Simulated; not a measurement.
```yaml
crystal:
  lattice:
    - [3.25906, 0.00000, 0.00000]
    - [0.00000, 3.25906, 0.00000]
    - [0.00000, 0.00000, 3.25906]
  atoms:
    - { symbol: Hf, position: [0.00000, 0.00000, 0.00000] }
    - { symbol: Tc, position: [0.50000, 0.50000, 0.50000] }
```

Space group Pm-3m; computed pressure about −6 GPa in this cell; computed without spin polarisation.

All numbers below come from DFT, PBEsol, PAW with the program's default frozen-core files, scalar-relativistic.

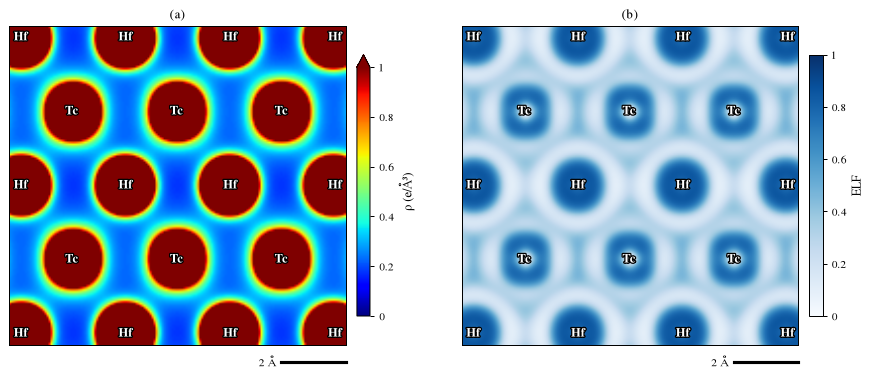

HfTc. (a) valence pseudo-density; (b) electron localisation function on the (011̄) plane of the conventional cell.

Core electrons are frozen (PAW), and the valence fields are smoothed inside the atomic spheres.

**Interpret the plot.**

- Atoms in the plane: Hf and Tc.
- Hf–Tc (2.82 Å): ρ at the midpoint is about 0.31 e/Å³; the ELF is about 0.25 at the midpoint: no shared electron pair shows on this line.
- Between the atoms the lowest density in this plane is 0.18 e/Å³.
- The features right at Hf and Tc lie inside the PAW spheres, where the map follows smoothed inner orbitals and isn't to be read closely.

**Metal or insulator at this level of theory?**

It has no gap at the Fermi level at this level of theory.

Time and hardware: the run behind this (2 atoms in its input) took 6.2 s of wall time on one thread of Intel Xeon Platinum 8488C (Sapphire Rapids), with a peak memory of 0.49 GiB. The command was `dft run input.yaml --threads 1 --pin off --max-ram 3072MiB --backend cpu --events-out ev --progress --plain --runs-dir out`. The host was shared, so the time is rough. The program was a development build.
